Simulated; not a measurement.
# Ni3Sn: relaxation and properties

The task, for Ni3Sn: relax cell and atoms.

Method: DFT PBE, scalar-relativistic, plane waves, PAW.

**Measured values to compare with.**

From “Characterization of Ni3Sn intermetallic nanoparticles fabricated by thermal plasma process and catalytic properties for methanol decomposition”, 2019, pmc:6586106, for a powder of Ni3Sn: lattice constant a 5.2961 Å.

The runs below are set against these values where they give the same quantity.

### 1 The starting structure

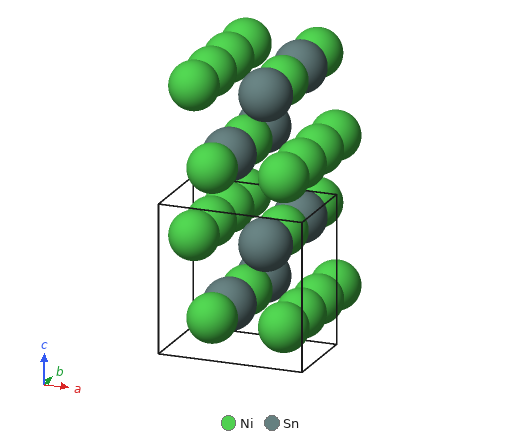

Start, viewed slightly off an axis; nickel green, tin teal. 1×2×2 cells are drawn.

As a file:

```cif
data_structure
_symmetry_space_group_name_H-M 'P6_3/mmc'
_symmetry_Int_Tables_number 194
_cell_length_a 5.2750
_cell_length_b 5.2750
_cell_length_c 4.2340
_cell_angle_alpha 90.000
_cell_angle_beta 90.000
_cell_angle_gamma 120.000
_cell_volume 102.03
loop_
_atom_site_label
_atom_site_type_symbol
_atom_site_symmetry_multiplicity
_atom_site_Wyckoff_symbol
_atom_site_fract_x
_atom_site_fract_y
_atom_site_fract_z
_atom_site_occupancy
Ni1 Ni 6 h 0.83300 0.66600 0.25000 1
Sn1 Sn 2 c 0.33333 0.66667 0.25000 1
```

Source of the structure: the Crystallography Open Database.

### 2 A first look at the start

Contents of input.yaml:

```yaml
crystal:
  lattice:
    - [5.275, 0.0, 0.0]
    - [-2.6375, 4.568284005, 0.0]
    - [0.0, 0.0, 4.234]
  atoms:
    - { symbol: Ni, position: [0.833, 0.666, 0.25] }
    - { symbol: Ni, position: [0.167, 0.833, 0.75] }
    - { symbol: Ni, position: [0.334, 0.167, 0.25] }
    - { symbol: Ni, position: [0.167, 0.334, 0.75] }
    - { symbol: Ni, position: [0.833, 0.167, 0.25] }
    - { symbol: Ni, position: [0.666, 0.833, 0.75] }
    - { symbol: Sn, position: [0.3333333333, 0.6666666667, 0.25] }
    - { symbol: Sn, position: [0.6666666667, 0.3333333333, 0.75] }
basis:
  ecutwfc: 420
kpoints:
  mp_grid: { grid: [6, 6, 4] }
hamiltonian:
  xc: pbe
scf:
  occupations: { method: gaussian, width: 0.1 }
output:
  forces: true
  stress: true
  eigenvalues: true
```

On the command line:

```
> dft run input.yaml --threads 2 --pin off --max-ram 5120MiB --backend cpu --events-out ev --progress --plain --runs-dir out
```

Standard output, shortened:

```text
[...]
SCF converged after 7 iterations
Free energy (F): -47087.983928 eV
[...]
E sigma→0 (E₀):  -47087.972952 eV
Entropy (-TS):   -0.021953 eV (-2.744 meV/atom)
Fermi energy:    17.732449 eV
[...]
--- Forces (eV/Å), atoms counted from 1 ---
  atom   1  Ni    -0.00000000     0.73782838     0.00000000
  atom   2  Ni    -0.63897812     0.36891419     0.00000000
  atom   3  Ni    -0.63897812    -0.36891419     0.00000000
  atom   4  Ni    -0.00000000    -0.73782838     0.00000000
  atom   5  Ni     0.63897812    -0.36891419     0.00000000
  atom   6  Ni     0.63897812     0.36891419     0.00000000
  atom   7  Sn    -0.00000000     0.00000000     0.00000000
  atom   8  Sn     0.00000000    -0.00000000     0.00000000
[...]
--- Stress (GPa, compression-positive) ---
        3.261715       0.000000       0.000000
        0.000000       3.261715       0.000000
        0.000000       0.000000       4.917570
  P = ⅓ Tr σ = 3.8137 GPa (38.137 kbar)
--- Band table (eV; the first three rows and the last of 21) ---
[...]
```

It took 7.7 s on 2 threads of AMD EPYC (Zen 3), shared host; peak memory 0.52 GiB.

Read-out: pressure 3.8 GPa, largest force 0.74 eV/Å, gap on this mesh none (metal). Stress or forces are large, so a loose relaxation on a coarse mesh comes first.

[end of part 1 of 3]
